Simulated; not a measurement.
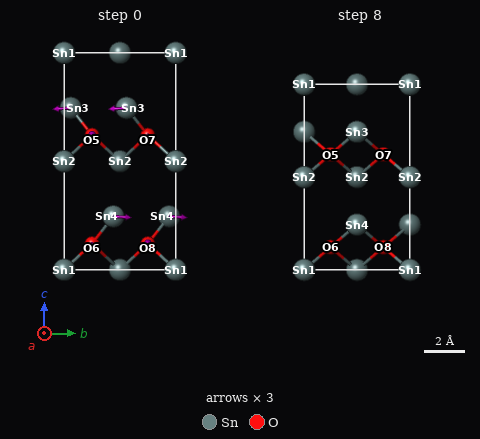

The structure of solid SnO (set up in Cmc2_1) (coarse preliminary run) before (left) and after (right) a relaxation, at one scale. The purple arrows give the displacements (the part carried along by the change of the cell is left out), 3 times their true length.

The picture is a ball-and-stick view of the conventional cell (2 times the calculation's cell), seen along the a axis. Lengths and directions refer to the drawn axes.

These are results of an electronic-structure code, DFT PBE+D3(BJ), scalar-relativistic, plane waves, PAW, not measurements.

Input
```yaml
crystal:
  lattice:
    - [2.5, -2.86, 0.0]
    - [2.5, 2.86, 0.0]
    - [0.0, 0.0, 11.12]
  atoms:
    - { symbol: Sn, position: [0.0, 0.0, 0.0] }
    - { symbol: Sn, position: [0.0, 0.0, 0.5] }
    - { symbol: Sn, position: [0.559, 0.441, 0.254] }
    - { symbol: Sn, position: [0.441, 0.559, 0.754] }
    - { symbol: O, position: [0.93, 0.43, 0.38] }
    - { symbol: O, position: [0.07, 0.57, 0.88] }
    - { symbol: O, position: [0.57, 0.07, 0.38] }
    - { symbol: O, position: [0.43, 0.93, 0.88] }
basis:
  ecutwfc: 420
kpoints:
  mp_grid: { grid: [6, 6, 2] }
hamiltonian:
  xc: pbe
  dispersion: d3bj
scf:
  occupations: { method: gaussian, width: 0.1 }
output:
  forces: true
  stress: true
  eigenvalues: true
relax:
  adjacent_minimum: "off"
  f_tol: 0.05
  max_steps: 80
  cell: { stress_tol: 0.5 }
```

Command:
```bash
dft run input.yaml --threads 2 --pin off --max-ram 5120MiB --backend cpu --events-out ev --progress --plain --runs-dir out
```

What changed between the two?

The energy falls by 7.749 eV per cell of the calculation in 6 accepted moves (8 points after the start). Largest force component: 8.7 eV/Å at the start, 0.0018 eV/Å at the end. The pressure goes from 8.48 to 0.01 GPa. The SCF was repeated twice at an unchanged geometry on a basis and grid sized afresh for the cell, which shifted the energy by 6.0 meV per cell of the calculation at most. The largest moves relative to the cell, 0.38 Å, are those of O5, O6, O7 and O8. O8 goes along +a. Largest moves by element: O 0.38 Å, Sn 0.32 Å. The volume changes by −12.2 %, with a 5.000 → 5.418 Å (+8.4 %), b 5.720 → 5.419 Å (−5.3 %), c 11.120 → 9.509 Å (−14.5 %). Some distances before and after: O5–O7 1.800 → 2.709 Å, Sn3–O5 2.765 → 2.240 Å, Sn1–O6 2.527 → 2.241 Å, Sn3–O5 (another image) 1.992 → 2.241 Å. New near contacts form, among them: Sn3–O5 (2.77 → 2.24 Å), Sn3–O7 (2.77 → 2.24 Å), Sn4–O6 (2.77 → 2.24 Å), Sn4–O8 (2.77 → 2.24 Å). Bond angles that change, for instance: Sn1–O6–Sn4 127.7° → 105.6°, Sn1–O6–Sn1 108.3° → 117.5°, O5–Sn2–O5 108.3° → 117.5°. The space group (tolerance 0.01 Å) goes from Cmc2_1 (No. 36) to P4/nmm (No. 129).
